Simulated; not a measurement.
Start from this file.

```cif
data_structure
_symmetry_space_group_name_H-M 'P 1'
_symmetry_Int_Tables_number 1
_cell_length_a 3.6917
_cell_length_b 3.6917
_cell_length_c 6.1540
_cell_angle_alpha 90.000
_cell_angle_beta 90.000
_cell_angle_gamma 120.000
_cell_volume 72.63
loop_
_atom_site_label
_atom_site_type_symbol
_atom_site_fract_x
_atom_site_fract_y
_atom_site_fract_z
_atom_site_occupancy
Na1 Na 0.33333 0.66667 0.25000 1
Na2 Na 0.66667 0.33333 0.75000 1
```

Q: Give a crystallographic description of this input.

A: The element is sodium. The structure has P6_3/mmc (No. 194) symmetry and a primitive hexagonal lattice. Among the common structure types it is hexagonal close-packed (Mg type). The cell holds two atoms. Each Na is bonded to twelve Na in an anticuboctahedral arrangement at 3.69 to 3.74 Å. The bonds build a three-dimensional framework.

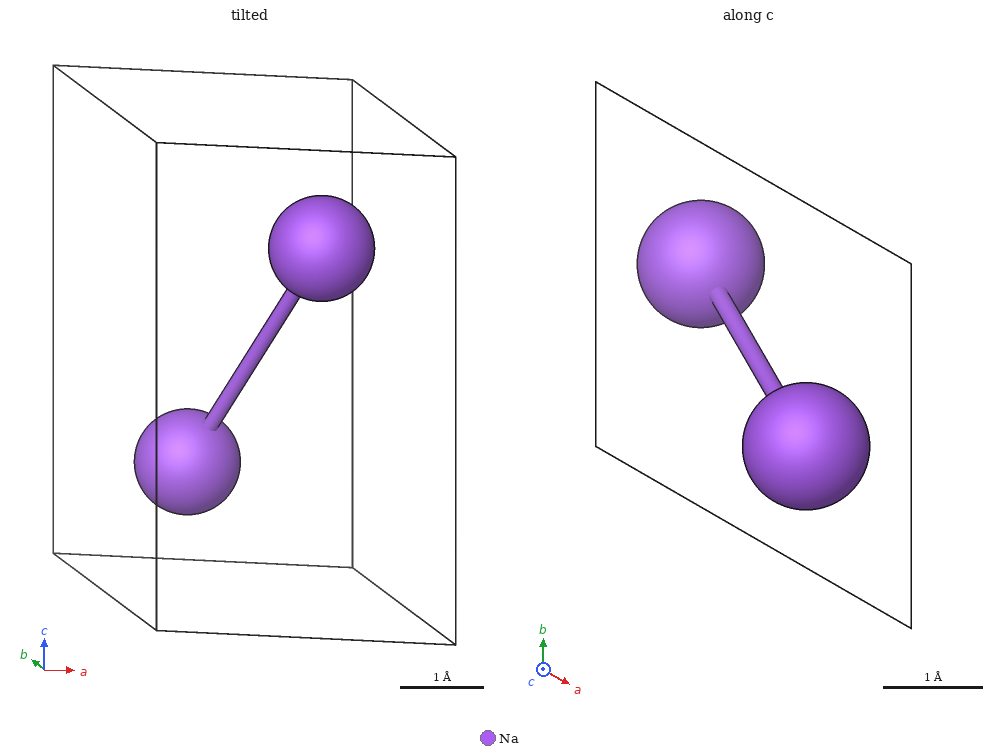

The crystal in a ball-and-stick representation, seen slightly off an axis and along the c axis. Atoms at the boundary of the conventional unit cell (the box) are drawn once for each face, edge or corner they touch.

Starting structure: a measured structure from the Crystallography Open Database. The cell was then strained or its atoms displaced on purpose. It went into a calculation with the program.

Timing: the run behind this (2 atoms in its input) took 6.2 s (wall time) on one thread of Intel Xeon Platinum 8488C (Sapphire Rapids), with a peak memory of 0.31 GiB. The command was `dft run input.yaml --threads 1 --pin off --max-ram 3072MiB --backend cpu --events-out ev --progress --plain --runs-dir out`. The host was shared, so the time is rough. The program was a development build.
